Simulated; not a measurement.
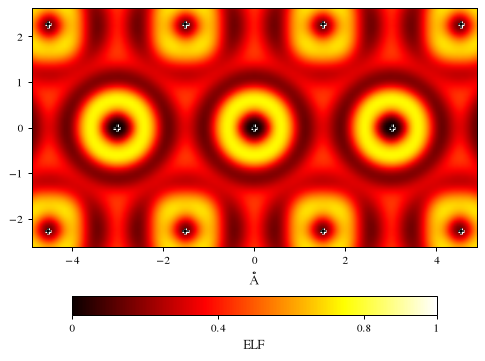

The electron localisation function on a plane through atoms (crosses mark nuclei in the plane).

The calculation used an electronic-structure code, DFT r2SCAN, scalar-relativistic, plane waves, PAW.

Candidates:
A. Te2Mo, a = 3.61 Å, b = 3.61 Å, c = 17.79 Å, α = 90.00°, β = 90.00°, γ = 120.00°. Space group P-6m2; a structure from a database of computed crystals, not necessarily the ambient phase; changed on purpose from its base cell (equal strain along all axes, cell held, atoms relaxed: +1.5 %); computed without spin polarisation.
B. TaRu, a = 3.03 Å, b = 3.03 Å, c = 3.37 Å, α = 90.00°, β = 90.00°, γ = 90.00°. Space group P4/mmm; computed pressure about 5 GPa in this cell; computed without spin polarisation.

### Which system is this?

Candidate B: TaRu on the (101̄) plane of the conventional cell, which holds Ta and Ru. Ta–Ru (2.72 Å): the ELF is about 0.30 at the midpoint: no localised pair shows between them. Ta–Ta (3.03 Å): the ELF is about 0.30 at the midpoint.

Of two timed runs behind this (inputs of 2 to 3 atoms), the shorter needed 2.2 min of wall time and the longer 6.9 min, on one thread of Intel Xeon at 2.5 GHz (Skylake/Cascade Lake). Of these: r2SCAN relaxation, 6.9 min. The hosts were shared with other jobs. The program was a development build.
